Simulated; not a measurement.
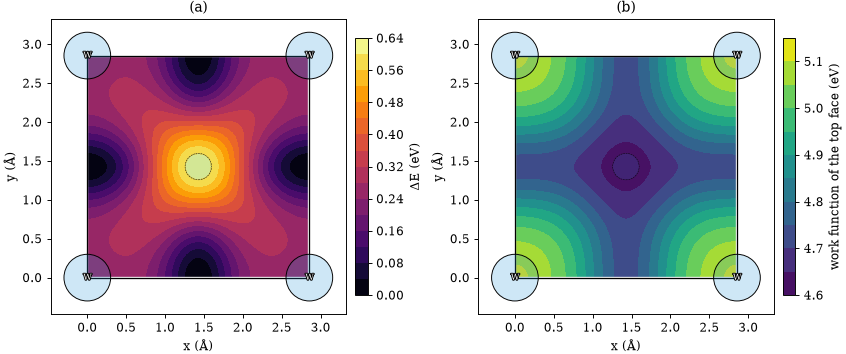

F on a W(100) slab cut from the Fm-3m phase, its upper half relaxed before the scan (12 atoms of substrate and one adsorbate in a 2 × 2 cell). F is moved over the surface cell; relaxed at each place: the height of the adsorbate's atoms; substrate rigid; the origin of the map has the adsorbate above W9. Places are given modulo a cell vector. The map is drawn in real space over the plane of the surface. The grid has 6 × 6 points; 10 points were computed and 26 follow by symmetry. Places are given in fractions of the 1 × 1 surface cell. All energies are given in eV relative to the lowest grid point. The runs have no spin polarisation; a magnetic state may lie lower. These are results of an electronic-structure code, DFT PBE, scalar-relativistic, plane waves, PAW, not measurements. Settings: cutoff 420 eV, k-mesh 5×5×1, gaussian smearing 0.1 eV, no spin polarisation.

Panel (a) is the energy and panel (b) the computed work function of the top face on the same grid.

Drawn: filled contours, labelled circles for the atoms of the top layer and small ones for the second layer, the outline of one cell of the plane. Between grid points the surface is interpolated.

How does the work function of the top face vary over the map, and what is it at the lowest grid point?

It runs from 4.62 eV at a fourfold hollow over a second-layer W atom, (3/6, 3/6) of the cell vectors to 5.11 eV at the top site over a surface W atom, (0/6, 0/6) of the cell vectors. At the lowest grid point, a bridge site between two W atoms, (0/6, 3/6) of the cell vectors, it is 4.73 eV.

PAW datasets: the set soft_1.

Run time: a run of the calculation behind this (13 atoms in its input) took 14 min (wall time) on 4 threads of Intel Xeon at 2.5 GHz (Skylake/Cascade Lake). Command: `dft run input.yaml --threads 4 --pin off --max-ram 12288MiB --backend cpu --events-out ev --progress --plain --runs-dir out`. The host was shared, so the time is rough. The program was a development build.
